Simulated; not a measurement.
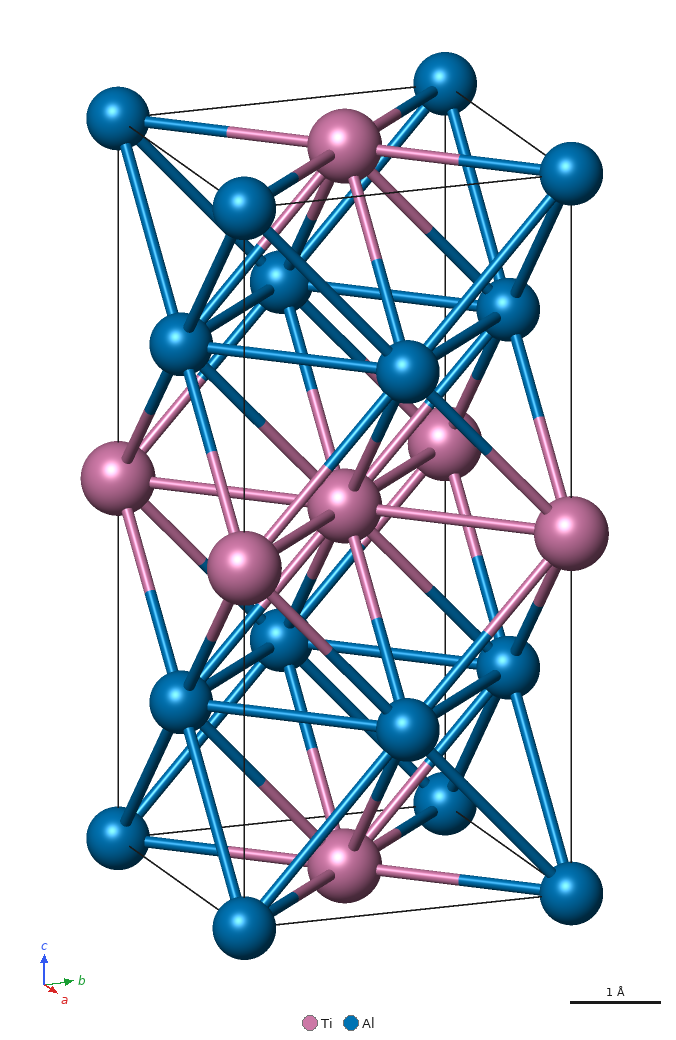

This ball-and-stick model is shown slightly off an axis. The lines enclose the conventional unit cell; boundary atoms appear with their images. Cell: a = 3.90 Å, b = 3.90 Å, c = 8.32 Å, α = 90.00°, β = 90.00°, γ = 90.00°.

The cell started as a structure listed in the Materials Project. Earlier steps of the study, as a rule a relaxation of our own, may have changed the cell and positions, so they can lie some per cent off the listed ones. It went into a calculation with the program.

**Notes on the structure:**

The material is Ti₃Al₅. Its lattice is primitive tetragonal, its space group P4/mmm (No. 123). It has 8 atoms to the cell (3 Ti, 5 Al). Ti takes three kinds of site: 1b with eight Al and four Ti in a cuboctahedral arrangement (about 2.8 Å to Al, 2.8 Å to Ti); 1c with twelve Al in a cuboctahedral arrangement at about 2.8 to 2.9 Å; 1d with eight Al and four Ti in a cuboctahedral arrangement (about 2.8 Å to Al, 2.8 Å to Ti). Al takes two kinds of site: 4i with six Ti and six Al in a cuboctahedral arrangement (about 2.8 Å to Ti, 2.8 to 2.9 Å to Al); 1a with eight Al and four Ti in a cuboctahedral arrangement (about 2.9 Å to Al, 2.8 Å to Ti). The bonds build a three-dimensional framework.

The numbers come from DFT r2SCAN, scalar-relativistic, plane waves, PAW, using a 500 eV plane-wave basis, k-grid 10×10×4, Gaussian smearing of 0.1 eV, no spin polarisation.

**What does the calculation say: metal or gapped?**

No gap: in this calculation bands cross the Fermi level.

**Predict the Bader charges.**

Ti +0.72 to +0.89 e; Al -0.52 to -0.31 e.

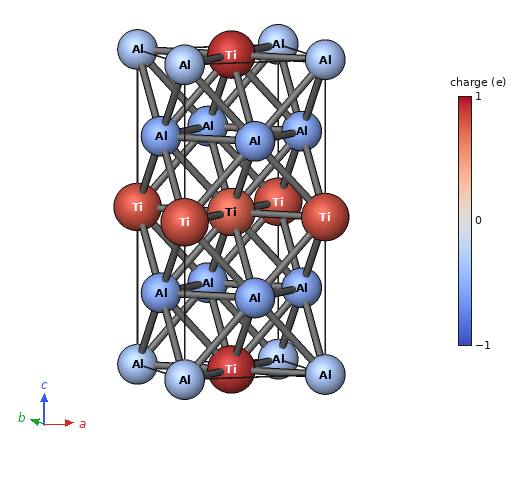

The atoms coloured by those charges. The run's cell of 8 atoms is drawn.

**Are forces and stress small enough to call this relaxed?**

Yes. All forces vanish to within 0.01 eV/Å. The pressure is 0.0 GPa, close to zero.

The r2SCAN single point behind this (8 atoms in its input) took 3.3 min of wall time on 2 threads of Intel Xeon at 2.5 GHz (Skylake/Cascade Lake), with a peak memory of 1 GiB. Launch command: `dft run input.yaml --threads 2 --pin off --max-ram 5120MiB --backend cpu --events-out ev --progress --plain --runs-dir out`. The host was shared with other jobs. The program was a development build.
